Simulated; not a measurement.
# HW₂₀Cl (slab): what the fields show

The calculation's input:

```
crystal:
  lattice:
    - [6.3671172898, 0.0, 0.0]
    - [0.0, 6.3671172898, 0.0]
    - [0.0, 0.0, 25.6499172898]
  atoms:
    - { symbol: W, position: [0.25, 0.75, 0.3118918439] }
    - { symbol: W, position: [0.25, 0.25, 0.3118918439] }
    - { symbol: W, position: [0.75, 0.75, 0.3118918439] }
    - { symbol: W, position: [0.75, 0.25, 0.3118918439] }
    - { symbol: W, position: [0.5, 0.5, 0.3739497174] }
    - { symbol: W, position: [0.5, 0.0, 0.3739497174] }
    - { symbol: W, position: [0.0, 0.5, 0.3739497174] }
    - { symbol: W, position: [0.0, 0.0, 0.3739497174] }
    - { symbol: W, position: [0.75, 0.25, 0.4342980039] }
    - { symbol: W, position: [0.75, 0.75, 0.4342980039] }
    - { symbol: W, position: [0.25, 0.25, 0.4342980039] }
    - { symbol: W, position: [0.25, 0.75, 0.4342980039] }
    - { symbol: W, position: [0.0, 0.0, 0.4990489767] }
    - { symbol: W, position: [0.0, 0.5, 0.4990489767] }
    - { symbol: W, position: [0.5, 0.0, 0.4990489767] }
    - { symbol: W, position: [0.5, 0.5, 0.4990489767] }
    - { symbol: W, position: [0.25, 0.75, 0.5530287902] }
    - { symbol: W, position: [0.25, 0.25, 0.5530287902] }
    - { symbol: W, position: [0.75, 0.75, 0.5530287902] }
    - { symbol: W, position: [0.75, 0.25, 0.5530287902] }
    - { symbol: Cl, position: [0.75, 0.25, 0.7028460375] }
    - { symbol: H, position: [0.75, 0.25, 0.6528341803] }
basis:
  ecutwfc: 420
kpoints:
  mp_grid: { grid: [3, 3, 1] }
hamiltonian:
  xc: pbe
scf:
  occupations: { method: gaussian, width: 0.1 }
output:
  forces: true
  eigenvalues: true
  write_density: true
  write_potential: true
  elf: true
  volumetric_format: npy
relax:
  adjacent_minimum: "off"
  f_tol: 0.04
  max_steps: 100
  constraints: [{ sites: [0, 1, 2, 3, 4, 5, 6, 7] }]
efield:
  axis: 3
  dipole_correction: true
  ramp_width: 0.04
```

Launched as:

```sh
dft run input.yaml --threads 4 --pin off --max-ram 10240MiB --backend cpu --events-out ev --progress --plain --runs-dir out
```

The fields are those of the run's last geometry, not of the input's.

Relaxed with some atoms or directions held in place (force components of up to 1.5 eV/Å remain).

All numbers below come from an electronic-structure code, DFT PBE, scalar-relativistic, plane waves, PAW.

Core electrons are frozen (PAW), and the valence fields are smoothed inside the atomic spheres.

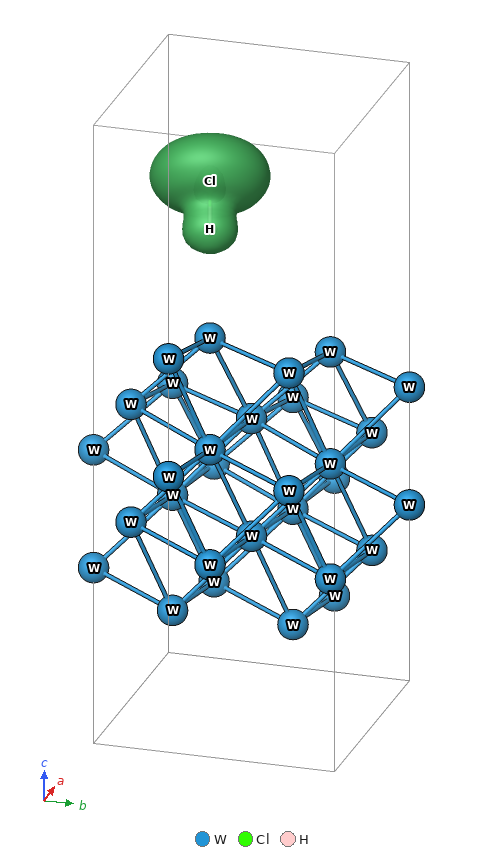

Figure 1. Isosurface of the ELF at 0.7 (green), seen at an oblique angle. Core shells and regions of very low density are left out. Sticks mark near contacts.

**Describe the localisation domains.**

The ELF exceeds this value in one joined region spread over several atoms (Cl, H), in which their bonds and any lone pairs are merged, counted in one cell of 22 atoms. Counts are for one cell; the picture repeats the cell along the surface. Profiles from the grid: Cl–H (1.30 Å): the ELF climbs to about 1 towards the hydrogen, as it does in any bond to H (an ordinary covalent bond to hydrogen). W–W (2.64 Å): the ELF is about 0.45 at the midpoint.

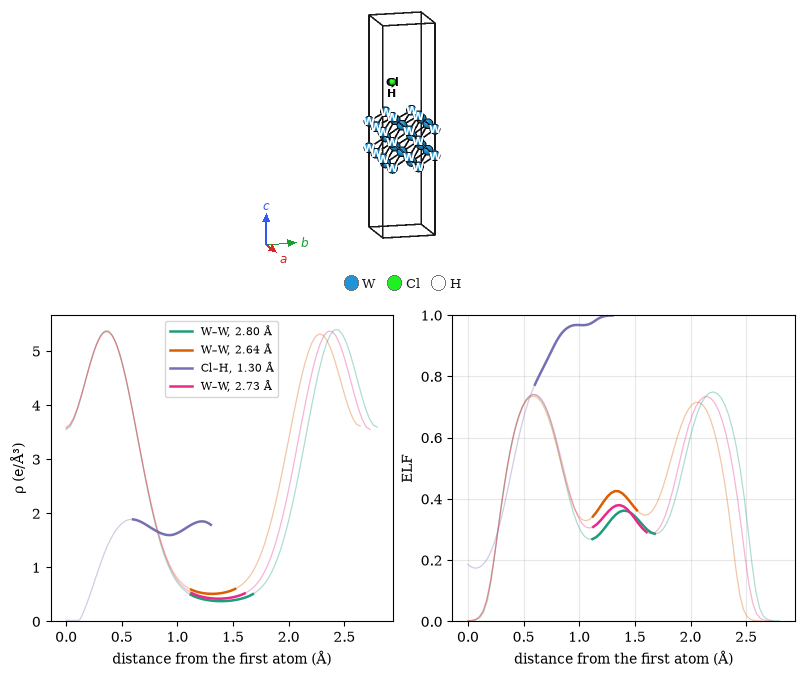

Figure 2. Valence pseudo-density and ELF along straight lines between neighbouring atoms. Thin, pale parts lie inside the atomic spheres. The structure is drawn too.

**Compare the contacts.**

W–W (2.80 Å): the density is about 0.38 e/Å³ at the midpoint; the ELF is about 0.35 at the midpoint.
W–W (2.64 Å): ρ is about 0.51 e/Å³ halfway; the ELF is about 0.45 at the midpoint.
Cl–H (1.30 Å): ρ at the midpoint is about 1.9 e/Å³; the ELF climbs to about 1 towards the hydrogen (an ordinary covalent bond to hydrogen).
W–W (2.73 Å): ρ at the midpoint is about 0.42 e/Å³; the ELF is about 0.40 at the midpoint.

**Metal or insulator at this level of theory?**

It is gapless in this calculation (a metal or semimetal).

Run time: the PBE relaxation behind this (22 atoms in its input) took 1.9 min on 4 threads of Arm Neoverse V2, with a peak memory of 2.4 GiB. The host was shared, and the program was a development build.
